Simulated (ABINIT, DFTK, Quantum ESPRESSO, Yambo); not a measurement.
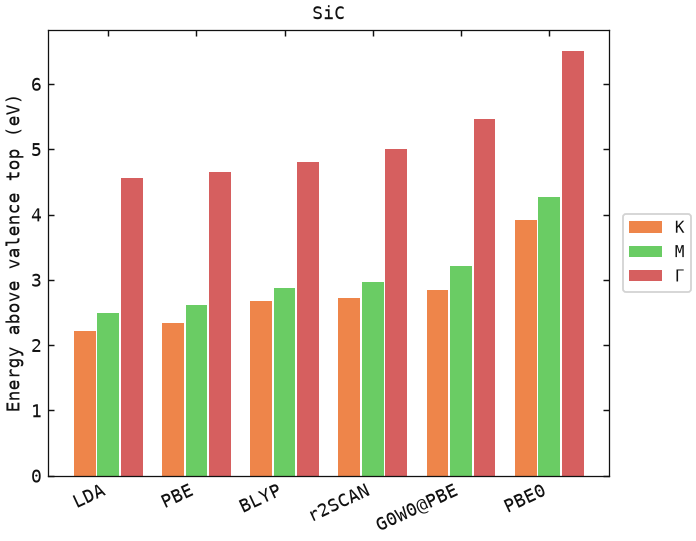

Lowest conduction level at each named k point, counted from the valence-band top at Γ, by several methods on one cell of wurtzite SiC, space group P6_3mc, 4 atoms in the cell; a = 3.076 Å, c = 5.048 Å (hexagonal axes). All runs are without spin-orbit coupling and carry no moments. The cell is at 4 GPa in PBE.

How do the methods rank at K?

From low to high: LDA 2.21, PBE 2.34, BLYP 2.67, r2SCAN 2.72, G0W0@PBE 2.84, PBE0 3.92 eV. Too close to rank are BLYP against r2SCAN (different programs, potentials and cutoffs) and r2SCAN against G0W0@PBE (different programs, meshes and cutoffs).

Do the methods agree on which of these conduction levels is lowest?

Yes: all put it at K.

| method | program | K (eV) | M (eV) | Γ (eV) |
| --- | --- | --- | --- | --- |
| LDA | ABINIT | 2.21 | 2.49 | 4.56 |
| PBE | Quantum ESPRESSO | 2.34 | 2.62 | 4.65 |
| BLYP | DFTK | 2.67 | 2.87 | 4.81 |
| r2SCAN | Quantum ESPRESSO | 2.72 | 2.96 | 5.00 |
| G0W0@PBE | Yambo | 2.84 | 3.21 | 5.46 |
| PBE0 | Quantum ESPRESSO | 3.92 | 4.27 | 6.50 |

Settings. LDA: JTH PAW LDA v2.0, 6×6×3 k mesh, 544 eV cutoff, Fermi-Dirac smearing of 0.05 eV (ABINIT). PBE: SG15 PBE 1.2, 6×6×4 k mesh, 1197 eV cutoff, Fermi-Dirac smearing of 0.05 eV (Quantum ESPRESSO 7.5). BLYP: dojo.nc.sr.pbe.v0_4_1.standard.upf (PBE), 6×6×3 k mesh, 1116 eV cutoff, Fermi-Dirac smearing of 0.05 eV (DFTK 0.8.2). r2SCAN: SG15 PBE 1.2, 6×6×3 k mesh, 1197 eV cutoff, Fermi-Dirac smearing of 0.05 eV (Quantum ESPRESSO 7.5). G0W0@PBE: PBE, SG15 PBE 1.2, 6×6×4 k mesh, 952 eV cutoff, fixed occupations (Yambo), G0W0 with frequency dependence of W plasmon pole, bands in the response 58, bands in the self-energy 58, cutoff of the response matrix 8 Ry and cutoff of exchange and Vxc 70 Ry. PBE0: SG15 PBE 1.2, 6×6×4 k mesh, 1197 eV cutoff, fixed occupations (Quantum ESPRESSO 7.5).

These are six of the 41 methods that were run on this cell. Runs that lie over 0.07 eV from the median of the programs for their method weren't drawn. The runs come from different programs and meshes, which adds differences of its own. LDA, GGA and most meta-GGA functionals understate gaps. BLYP, r2SCAN and PBE0: the potentials were made for another functional. G0W0@PBE: the screening block or the number of bands is too small for a converged GW gap. G0W0@PBE: the k mesh is thin for GW. PBE0: the k mesh is thin for exact exchange. The GW values are at finite bands, cutoffs and mesh, short of the basis limit.

Wall-clock times with 4 atoms in the input: PBE single point in Quantum ESPRESSO, 13 s on 4 MPI ranks; r2SCAN single point in Quantum ESPRESSO, 21 s on 4 MPI ranks; PBE0 single point in Quantum ESPRESSO, 18 min on 4 MPI ranks. They ran on various Arm Neoverse and Intel Xeon processors. Each time covers all that its run computed. The hosts were shared, so the times are rough.
